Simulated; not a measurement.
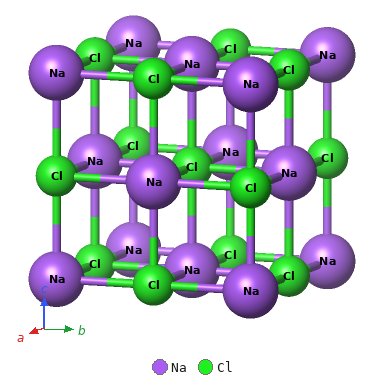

System: NaCl, space group Fm-3m (No. 225). The picture shows the conventional cell.

Starting cell:
```cif
data_structure
_symmetry_space_group_name_H-M 'P 1'
_symmetry_Int_Tables_number 1
_cell_length_a 3.4374
_cell_length_b 3.4374
_cell_length_c 3.4374
_cell_angle_alpha 60.000
_cell_angle_beta 60.000
_cell_angle_gamma 60.000
_cell_volume 28.72
loop_
_atom_site_label
_atom_site_type_symbol
_atom_site_fract_x
_atom_site_fract_y
_atom_site_fract_z
_atom_site_occupancy
Na1 Na 0.00000 0.00000 0.00000 1
Cl1 Cl 0.50000 0.50000 0.50000 1
```

Method: optical phonons of an insulator on the approach to the zone centre along x, y and z with the field of polar modes, imaginary frequencies are negative; plane waves with PAW datasets. Level: PBEsol, no spin polarisation.

| setting | value |
| --- | --- |
| wave cutoff | 420 eV |
| k mesh | 8×8×8 |
| occupations | fixed |
| pressure | 30 GPa |

Describe the result: the polar optical modes, transverse and longitudinal, approaching the zone centre along x.

The transverse (TO, twofold) lines lie at 377.6 and the longitudinal (LO) ones at 422.1 cm⁻¹, the same along x, y and z by the cubic symmetry.

| at | frequency (cm⁻¹) | degeneracy | dipole strength ((D/Å)²/amu) |
| --- | --- | --- | --- |
| x | 377.6 | 2 | 2.89 |
| x | 422.1 | 1 | 1.44 |

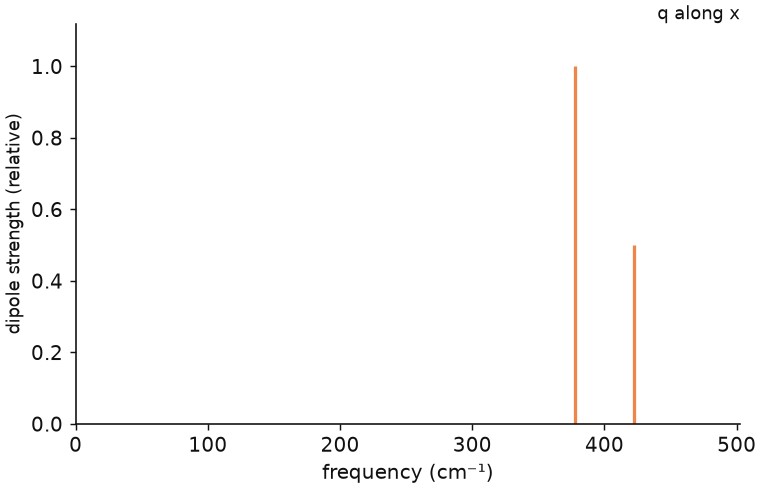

The spectrum is scaled to its strongest line.

The PBEsol phonon run behind this took 15 s of wall time on one thread of Arm Neoverse N1, with a peak memory of 0.4 GiB. Command: `dft run input.yaml --threads 1 --pin off --max-ram 1228MiB --backend cpu --events-out ev --progress --plain --runs-dir out`. The host was shared with other jobs. The program was a development build.
